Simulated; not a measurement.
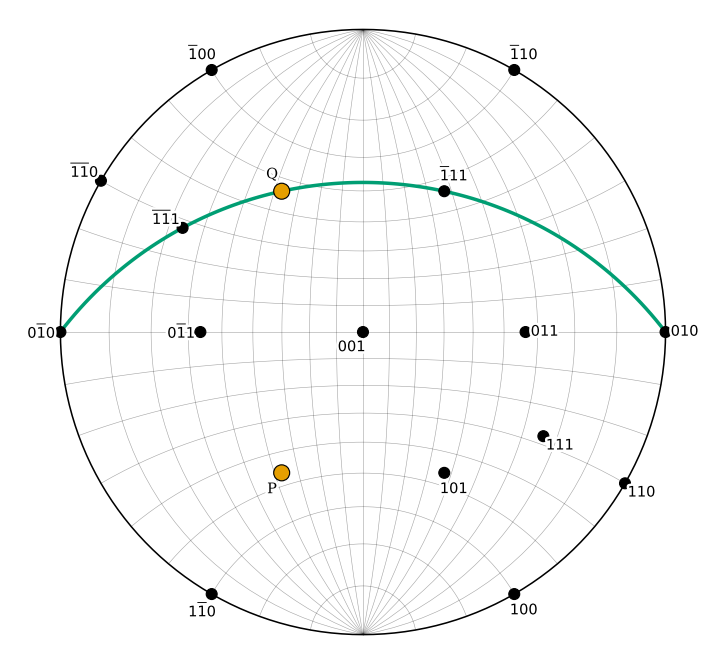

For CsGeI₃, coordinates from a relaxation with the program, DFT, PBE, plane waves, PAW: stereographic projection of plane normals (upper hemisphere) centred on (0 0 1). Symmetry computed with spglib at a tolerance of 0.002 Å; standard conventional cell.

a = 8.525 Å, b = 8.525 Å, c = 11.155 Å, α = 90.00°, β = 90.00°, γ = 120.00°.

### Index the poles marked P, Q.

P is (1 −1 1), in four indices (1 −1 0 1), 56.5° from the centre; Q is (−1 0 1), in four indices (−1 0 1 1), 56.5° from the centre.

### Which zone does the coloured great circle trace?

The zone [1 0 1]: its poles satisfy h + l = 0.

### What is the angle between the normals of (−1 1 1) and (0 −1 0), and what are their d_hkl = 1/|g|?

114.6°; d = 6.156 Å and 7.382 Å.

Time and hardware: the PBE relaxation behind this (5 atoms in its input) took 1.7 min of wall time on one thread of AMD EPYC 7R13 (Zen 3). The host was shared, and the program was a development build.
